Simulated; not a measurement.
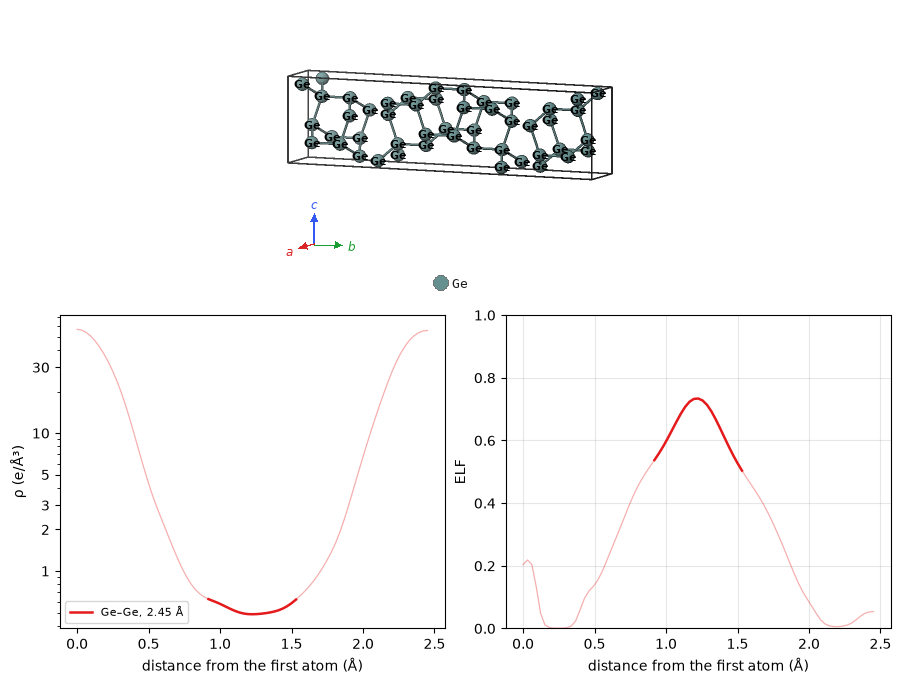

The picture shows: Ge. Valence charge density (pseudo) and ELF along straight lines between neighbouring atoms. Thin, pale parts lie inside the atomic spheres. The structure is drawn too.

Space group Fmm2; a cell that goes back to a database of computed crystals (as listed there, or changed since), not necessarily the ambient phase; not relaxed (largest force 0.7 eV/Å).

Method: DFT PBEsol, scalar-relativistic, plane waves, PAW.

In a PAW calculation such maps are meaningful between the atoms, not at the nuclei.

```
CELL_PARAMETERS angstrom
-2.00208 -3.46771 0.00000
0.00000 0.00000 -26.29010
6.00625 -3.46771 0.00000
ATOMIC_POSITIONS crystal
Ge 0.00000 0.17160 0.25000
Ge 0.00000 0.67160 0.75000
Ge 0.50000 0.17160 0.75000
Ge 0.50000 0.67160 0.25000
Ge 0.00000 0.07840 0.25000
Ge 0.00000 0.57840 0.75000
Ge 0.50000 0.07840 0.75000
Ge 0.50000 0.57840 0.25000
Ge 0.00000 0.42160 0.75000
Ge 0.00000 0.92160 0.25000
Ge 0.50000 0.42160 0.25000
Ge 0.50000 0.92160 0.75000
Ge 0.00000 0.32840 0.75000
Ge 0.00000 0.82840 0.25000
Ge 0.50000 0.32840 0.25000
Ge 0.50000 0.82840 0.75000
Ge 0.00000 0.20293 0.58333
Ge 0.00000 0.70293 0.08333
Ge 0.50000 0.20293 0.08333
Ge 0.50000 0.70293 0.58333
Ge 0.00000 0.04707 0.91667
Ge 0.00000 0.54707 0.41667
Ge 0.50000 0.04707 0.41667
Ge 0.50000 0.54707 0.91667
Ge 0.00000 0.45293 0.41667
Ge 0.00000 0.95293 0.91667
Ge 0.50000 0.45293 0.91667
Ge 0.50000 0.95293 0.41667
Ge 0.00000 0.29707 0.08333
Ge 0.00000 0.79707 0.58333
Ge 0.50000 0.29707 0.58333
Ge 0.50000 0.79707 0.08333
```

What can be read from the curves?

Answer. Ge–Ge (2.45 Å): ρ at the midpoint is about 0.49 e/Å³; the ELF peaks at about 0.75 between the atoms.

Timing: the PBEsol single point behind this (8 atoms in its input) took 78 s of wall time on 2 threads of Arm Neoverse V1, with a peak memory of 1 GiB. Command: `dft run input.yaml --threads 2 --pin off --max-ram 5120MiB --backend cpu --events-out ev --progress --plain --runs-dir out`. The host was shared, and the program was a development build.
